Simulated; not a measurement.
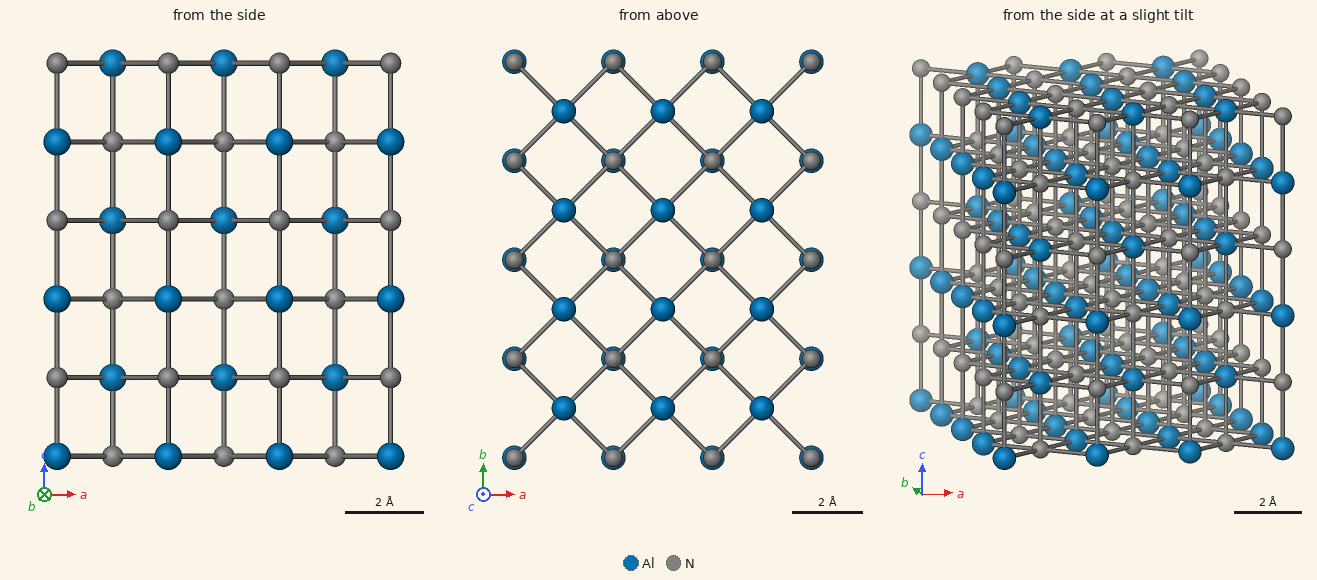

A ball-and-stick picture of a periodic slab, seen from the side, from above and from the side at a slight tilt. The surface normal points up in side views; the vacuum is left out. 3×4 cells are drawn in the plane, with atoms at the edges repeated.

The cell holds 6 Al, 6 N.

> Give the termination of both faces.

The top face ends in Al and N, the bottom face in Al and N. The two faces are alike.

> What is the slab's thickness, atom centre to atom centre?

About 10 Å from the lowest to the highest atom.

> Count the planes and say what each contains, starting at the top.

Six planes: AlN / AlN / AlN / AlN / AlN / AlN.

The structure comes from a structure listed in the Materials Project. The crystal was then opened or pressed together across a cut. The program was used for an electronic-structure calculation on it.

At this level of theory the run's own cell isn't at rest (stretched, at -4 GPa and forces up to 0.9 eV/Å), so its distances can differ from those at equilibrium, the more so the softer the solid.

Time and hardware: the PBEsol single point behind this (12 atoms in its input) took 5.9 s of wall time on 2 threads of Arm Neoverse V2, with a peak memory of 0.42 GiB. The host was shared, so the time is rough. The program was a development build.
